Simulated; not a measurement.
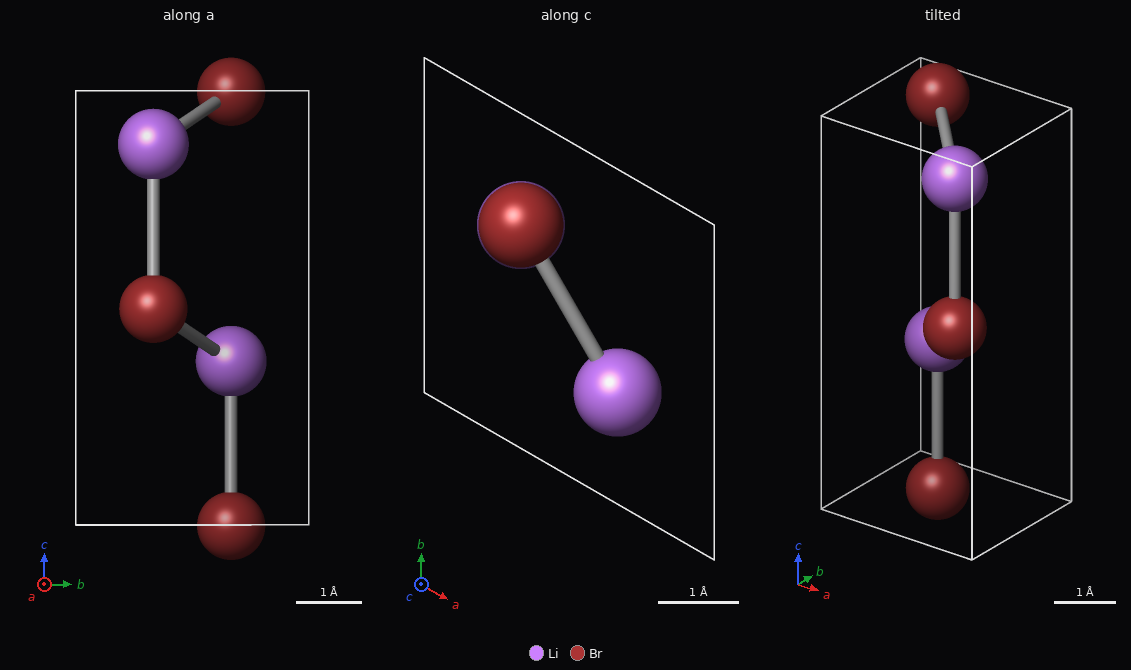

The structure above is drawn in ball-and-stick style and viewed along the a axis, along the c axis and slightly off an axis. The frame is the conventional unit cell; atoms at its boundary are shown with their periodic copies.

Bonds shown: Br–Li up to 3.22 Å (cut-off distances).

**What ratio of elements does the structure have?**

LiBr. The cell holds 2 Li, 2 Br, counting shared atoms by their share.

**Which Bravais lattice does it have?**

Primitive hexagonal.

**State the space group and its number.**

P6_3mc (No. 186), with Li on 2b and Br on 2b.

**Name the structure type.**

Wurtzite.

**In how many dimensions do the bonds extend?**

The bonds build a three-dimensional framework.

It goes back to a structure listed in the Materials Project. The cell was then strained or its atoms displaced on purpose. It was relaxed at fixed volume with DFT r2SCAN, scalar-relativistic, plane waves, PAW.

Time and hardware: the r2SCAN fixed-volume relaxation behind this (4 atoms in its input) took 15 s on one thread of Arm Neoverse V2. The host was shared with other jobs. The program was a development build.
